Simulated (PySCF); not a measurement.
# Run report: MoS₂, density-of-states run (part 1 of 2)

- system: MoS₂ (P-3m1, 3 atoms in the cell)
- method: Kohn-Sham DFT of a periodic cell in Gaussian orbitals, PBEsol, DZVP-MOLOPT-SR/GTH-PBE, no spin polarisation (PySCF 2.14.0)

The structure derives from a Materials Project entry.

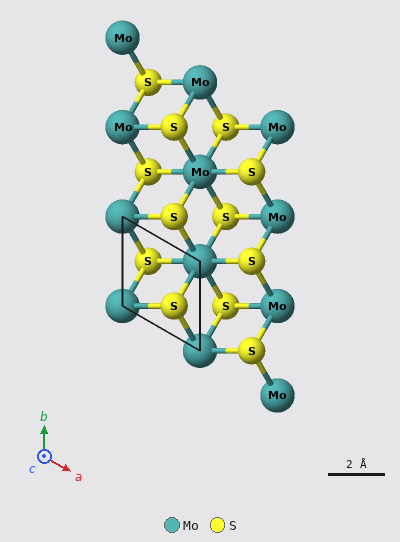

*The structure (ball-and-stick view of the cell of the calculation, repeated 2 × 3 × 1, along the c axis).*

Key numbers

- outcome: converged
- space group (tolerance 0.01 Å): P-3m1 (164)
- electrons treated: 26
- free energy: −2410.8447 eV
- total energy: −2410.8361 eV
- Fermi energy of the self-consistent step: 10.261 eV
- gap on the k-point mesh: none (metallic)
- hardware: 4 threads of Intel Xeon @ 2.50GHz (Skylake/Cascade Lake), 32 GiB of memory available, shared host

Input file
```python
import json
import numpy as np
from pyscf.pbc import gto, scf, dft, df

cell = gto.Cell()
cell.basis = {'Mo': 'DZVP-MOLOPT-SR-GTH-q14', 'S': 'DZVP-MOLOPT-SR-GTH-q6'}
cell.pseudo = {'Mo': 'GTH-PBE-q14', 'S': 'GTH-PBE-q6'}
cell.fromfile('MoS2.cif')
cell.ke_cutoff = 76  # hartree
cell.exp_to_discard = 0.02
cell.precision = 1e-08
cell.space_group_symmetry = True
cell.symmorphic = False
cell.max_memory = 5880  # MB
cell.verbose = 4
cell.build()

res = {}
kpts = cell.make_kpts([9, 9, 4], space_group_symmetry=True, time_reversal_symmetry=True)
cell.space_group_symmetry = False  # the mesh holds the operations; no search on the supercells of the integral code
mf = dft.KRKS(cell, kpts, xc='pbesol')
mf = mf.multigrid_numint()
mf = mf.smearing(sigma=0.00183747, method='fermi')  # hartree
mf.conv_tol = 1e-07
mf.max_cycle = 60

mf.kernel()
res.update(converged=bool(mf.converged), e_tot=mf.e_tot, nelec=cell.nelectron, nao=cell.nao, mesh=list(map(int, cell.mesh)), a=cell.lattice_vectors().tolist(), coords=cell.atom_coords().tolist(),
           mo_energy=[np.real(x).tolist() for x in mf.mo_energy], mo_occ=[np.real(x).tolist() for x in mf.mo_occ])
res.update(e_free=mf.e_free, e_zero=mf.e_zero)
res.update(kpts=kpts.kpts_scaled_ibz.tolist(), weights=kpts.weights_ibz.tolist())
res['parts'] = {k: float(np.real(v)) for k, v in mf.scf_summary.items() if np.isscalar(v)}
json.dump(res, open('results.json', 'w'))
if not mf.converged:
    raise SystemExit('SCF not converged')

print('levels (eV)')
for i, kp in enumerate(res['kpts'][:40]):
    print('k %7.4f %7.4f %7.4f  ' % tuple(kp), ' '.join('%.3f' % (x * 27.211386) for x in res['mo_energy'][i][:18]))

mf = mf.to_khf()  # unfold to the whole mesh
kpts = mf.kpts
# Mulliken populations
dm, s = np.asarray(mf.make_rdm1()), np.asarray(mf.get_ovlp())
sites = cell.aoslice_by_atom()[:, 2:]
tot = np.einsum('kij,kji->i', dm, s).real / len(kpts)
res['mulliken'] = [cell.atom_charge(i) - tot[a0:a1].sum() for i, (a0, a1) in enumerate(sites)]
print('Mulliken charges', np.round(res['mulliken'], 5))

# density of states, Gaussians of 0.15 eV
e = np.asarray(mf.mo_energy).real.reshape(1, -1) * 27.211386
ef = mf.get_fermi()
ef = np.max(ef) * 27.211386
x = np.arange(-15, 10.01, 0.1) + round(ef, 1)
dos = np.exp(-((x[:, None, None] - e) / 0.15) ** 2 / 2).sum(-1).T / (0.15 * np.sqrt(2 * np.pi) * len(kpts)) * 2
res.update(dos_e=x.tolist(), dos=dos.tolist())
for a, b in zip(x[::5], dos.T[::5]):
    print('%8.2f' % a, ' '.join('%9.4f' % y for y in b))

# density on a uniform mesh
grids = dft.gen_grid.UniformGrids(cell)
grids.mesh = [19, 19, 33]
grids.build()
ni = dft.numint.KNumInt()
rho = [ni.get_rho(cell, x, grids, kpts) for x in [dm]]
np.save('rho.npy', np.reshape(rho, (-1, *grids.mesh)))
res['done'] = True
json.dump(res, open('results.json', 'w'))
```

File MoS2.cif
```
data_MoS2
_cell_length_a 3.22746456
_cell_length_b 3.22746456
_cell_length_c 6.31247342
_cell_angle_alpha 90.00000000
_cell_angle_beta 90.00000000
_cell_angle_gamma 120.00000000
_space_group_name_H-M_alt 'P1'
_space_group_name_Hall 'P 1'
_space_group_IT_number 1
loop_
_space_group_symop_operation_xyz
'x,y,z'
loop_
_atom_site_label
_atom_site_type_symbol
_atom_site_symmetry_multiplicity
_atom_site_Wyckoff_symbol
_atom_site_fract_x
_atom_site_fract_y
_atom_site_fract_z
_atom_site_occupancy
Mo1 Mo 1 a 0.0000000000 0.0000000000 0.5000000000 1
S1 S 1 a 0.6666666667 0.3333333333 0.7446806800 1
S2 S 1 a 0.3333333333 0.6666666667 0.2553193200 1
```

Command:
```bash
OMP_NUM_THREADS=4 python -u run.py > log
```

Log
```
Discarded 0 diffused primitive functions, 0 contracted functions
time reversal: False
k-points in IBZ                         weights
  0:  0.000000,  0.000000,  0.000000    1/324
  1:  0.000000,  0.000000,  0.500000    1/324
  2:  0.000000,  0.000000,  0.750000    2/324
  3:  0.555556,  0.444444, -0.000000    6/324
  4:  0.555556,  0.444444,  0.250000    6/324
  5:  0.555556,  0.444444,  0.500000    6/324
  6:  0.555556,  0.444444,  0.750000    6/324
  7:  0.666667,  0.333333, -0.000000    6/324
  8:  0.666667,  0.333333,  0.250000    6/324
  9:  0.666667,  0.333333,  0.500000    6/324
 10:  0.666667,  0.333333,  0.750000    6/324
 11:  0.666667,  0.666667, -0.000000    2/324
 12:  0.666667,  0.666667,  0.500000    2/324
 13:  0.666667,  0.666667,  0.750000    4/324
 14:  0.777778,  0.222222, -0.000000    6/324
 15:  0.777778,  0.222222,  0.250000    6/324
 16:  0.777778,  0.222222,  0.500000    6/324
 17:  0.777778,  0.222222,  0.750000    6/324
 18:  0.777778,  0.666667, -0.000000    12/324
 19:  0.777778,  0.666667,  0.250000    12/324
 20:  0.777778,  0.666667,  0.500000    12/324
 21:  0.777778,  0.666667,  0.750000    12/324
 22:  0.777778,  0.777778,  0.000000    6/324
 23:  0.777778,  0.777778,  0.500000    6/324
 24:  0.777778,  0.777778,  0.750000    12/324
 25:  0.888889,  0.111111, -0.000000    6/324
 26:  0.888889,  0.111111,  0.250000    6/324
 27:  0.888889,  0.111111,  0.500000    6/324
 28:  0.888889,  0.111111,  0.750000    6/324
 29:  0.888889,  0.555556, -0.000000    6/324
 30:  0.888889,  0.555556,  0.500000    6/324
 31:  0.888889,  0.555556,  0.750000    12/324
 32:  0.888889,  0.666667, -0.000000    12/324
 33:  0.888889,  0.666667,  0.250000    12/324
 34:  0.888889,  0.666667,  0.500000    12/324
 35:  0.888889,  0.666667,  0.750000    12/324
 36:  0.888889,  0.777778, -0.000000    12/324
 37:  0.888889,  0.777778,  0.250000    12/324
 38:  0.888889,  0.777778,  0.500000    12/324
 39:  0.888889,  0.777778,  0.750000    12/324
 40:  0.888889,  0.888889, -0.000000    6/324
 41:  0.888889,  0.888889,  0.500000    6/324
 42:  0.888889,  0.888889,  0.750000    12/324

******** <class 'pyscf.pbc.scf.smearing.SmearingKsymAdaptedKRKS'> ********
method = SmearingKsymAdaptedKRKS
initial guess = minao
damping factor = 0
level_shift factor = 0
DIIS = <class 'pyscf.scf.diis.CDIIS'>
diis_start_cycle = 1
diis_space = 8
diis_damp = 0
SCF conv_tol = 1e-07
SCF conv_tol_grad = None
SCF max_cycles = 60
direct_scf = True
direct_scf_tol = 1e-13

******** PBC SCF flags ********
N kpts (BZ) = 324
N kpts (IBZ) = 43
Exchange divergence treatment (exxdiv) = ewald
    madelung (= occupied orbital energy shift) = 0.05720817857242022
    Total energy shift due to Ewald probe charge = -1/2 * Nelec*madelung = -0.743706321441
DF object = <pyscf.pbc.df.fft.FFTDF object>
XC functionals = pbesol
small_rho_cutoff = 0
Uniform grid, mesh = [25 25 49]
Set gradient conv threshold to 0.000316228
nelec by numeric integration = 25.999999999999744
init E= -87.6569877004566
    sigma = 0.00183747  Optimized mu = 0.522973569864  entropy = 0.225004876558
nelec by numeric integration = 26.00000000002184
    Total E(T) = -87.3278959797518  Free energy = -87.3283094194624  E0 = -87.3281026996071
cycle= 1 E= -87.3278959797518  delta_E= 0.329  |g|= 14.4  |ddm|= 30.3
    sigma = 0.00183747  Optimized mu = 0.168214625794  entropy = 0.296404376417
nelec by numeric integration = 25.99999999985961
    Total E(T) = -72.4577655984988  Free energy = -72.4583102326484  E0 = -72.4580379155736
cycle= 2 E= -72.4577655984988  delta_E= 14.9  |g|= 49.1  |ddm|= 76.9
    sigma = 0.00183747  Optimized mu = 0.353261135463  entropy = 0.127939906707
nelec by numeric integration = 25.999999999993427
    Total E(T) = -88.5203839728768  Free energy = -88.5206190586172  E0 = -88.520501515747
cycle= 3 E= -88.5203839728768  delta_E= -16.1  |g|= 3.39  |ddm|= 68.5
    sigma = 0.00183747  Optimized mu = 0.380312847037  entropy = 0.161344030708
nelec by numeric integration = 25.99999999999024
    Total E(T) = -88.5933194936768  Free energy = -88.5936159584929  E0 = -88.5934677260848
cycle= 4 E= -88.5933194936768  delta_E= -0.0729  |g|= 0.49  |ddm|= 5.69
    sigma = 0.00183747  Optimized mu = 0.373028414534  entropy = 0.172833382445
nelec by numeric integration = 25.999999999990727
    Total E(T) = -88.5913270142294  Free energy = -88.5916445903846  E0 = -88.591485802307
cycle= 5 E= -88.5913270142294  delta_E= 0.00199  |g|= 0.906  |ddm|= 2.52
    sigma = 0.00183747  Optimized mu = 0.375799871073  entropy = 0.175015222459
nelec by numeric integration = 25.999999999990568
    Total E(T) = -88.5964640965578  Free energy = -88.5967856817786  E0 = -88.5966248891682
cycle= 6 E= -88.5964640965578  delta_E= -0.00514  |g|= 0.0918  |ddm|= 1.65
    sigma = 0.00183747  Optimized mu = 0.376966373819  entropy = 0.172378878155
nelec by numeric integration = 25.99999999999043
    Total E(T) = -88.59658517629  Free energy = -88.5969019173073  E0 = -88.5967435467986
cycle= 7 E= -88.59658517629  delta_E= -0.000121  |g|= 0.0355  |ddm|= 0.389
    sigma = 0.00183747  Optimized mu = 0.37709141071  entropy = 0.172770654463
nelec by numeric integration = 25.99999999999042
    Total E(T) = -88.5965924636529  Free energy = -88.5969099245473  E0 = -88.5967511941001
cycle= 8 E= -88.5965924636529  delta_E= -7.29e-06  |g|= 0.00343  |ddm|= 0.0482
    sigma = 0.00183747  Optimized mu = 0.37710326259  entropy = 0.172673914667
nelec by numeric integration = 25.99999999999042
    Total E(T) = -88.5965927562871  Free energy = -88.5969100394251  E0 = -88.5967513978561
cycle= 9 E= -88.5965927562871  delta_E= -2.93e-07  |g|= 0.00026  |ddm|= 0.0117
    sigma = 0.00183747  Optimized mu = 0.377100157318  entropy = 0.17268239791
nelec by numeric integration = 25.999999999990425
    Total E(T) = -88.5965927413009  Free energy = -88.5969100400266  E0 = -88.5967513906638
cycle= 10 E= -88.5965927413009  delta_E= 1.5e-08  |g|= 1.06e-05  |ddm|= 0.000864
    sigma = 0.00183747  Optimized mu = 0.37710004434  entropy = 0.172680623372
```

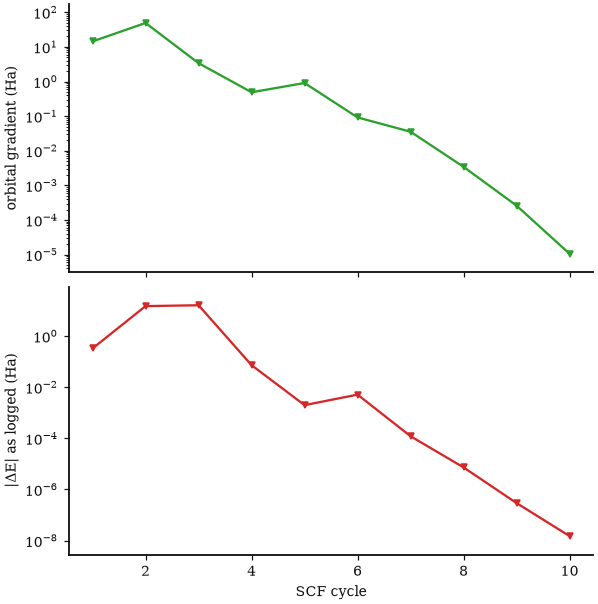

*Convergence of the self-consistent field: orbital gradient and size of the energy change against the SCF cycle.*

The residual comes down, with one marked jump up, by a factor of about 3, at step 2.

```
nelec by numeric integration = 25.99999999999043
    Total E(T) = -88.5965927445545  Free energy = -88.5969100400195  E0 = -88.596751392287
Extra cycle  E= -88.5965927445545  delta_E= -3.25e-09  |g|= 3.39e-05  |ddm|= 0.000128
converged SCF energy = -88.5965927445545
levels (eV)
k  0.0000  0.0000  0.0000   -52.911 -25.830 -25.814 -25.814 -4.594 -3.104 3.504 6.158 6.158 8.442 9.212 9.276 9.276 9.955 9.955 13.497 13.497 16.614
k  0.0000  0.0000  0.5000   -52.911 -25.830 -25.814 -25.814 -4.417 -3.401 4.294 6.167 6.167 6.635 9.270 9.270 9.887 9.887 10.211 13.658 13.658 17.465
k  0.0000  0.0000  0.7500   -52.911 -25.830 -25.814 -25.814 -4.515 -3.245 3.843 6.163 6.163 7.416 9.273 9.273 9.894 9.920 9.920 13.577 13.577 17.075
k  0.5556  0.4444 -0.0000   -52.883 -26.133 -25.888 -25.767 -3.008 -2.379 3.483 5.065 5.684 6.134 7.027 8.452 8.543 11.165 11.894 13.902 14.221 16.711
k  0.5556  0.4444  0.2500   -52.883 -26.133 -25.888 -25.767 -3.056 -2.305 3.461 4.754 5.793 6.106 7.545 8.328 8.536 11.167 12.009 13.715 14.112 16.065
k  0.5556  0.4444  0.5000   -52.883 -26.133 -25.888 -25.767 -3.061 -2.301 3.474 4.795 5.667 6.085 7.693 8.261 8.595 11.176 11.891 13.581 14.745 15.996
k  0.5556  0.4444  0.7500   -52.883 -26.133 -25.888 -25.767 -3.013 -2.374 3.504 5.083 5.582 6.113 7.104 8.511 8.534 11.173 11.803 13.765 14.852 16.260
k  0.6667  0.3333 -0.0000   -52.889 -26.062 -25.871 -25.782 -3.273 -2.772 4.421 4.919 5.540 6.300 7.553 8.261 8.691 11.060 11.268 13.728 13.936 17.500
k  0.6667  0.3333  0.2500   -52.889 -26.062 -25.871 -25.782 -3.298 -2.730 4.230 4.752 5.846 6.270 7.959 8.329 8.413 11.098 11.642 13.219 13.534 16.713
```
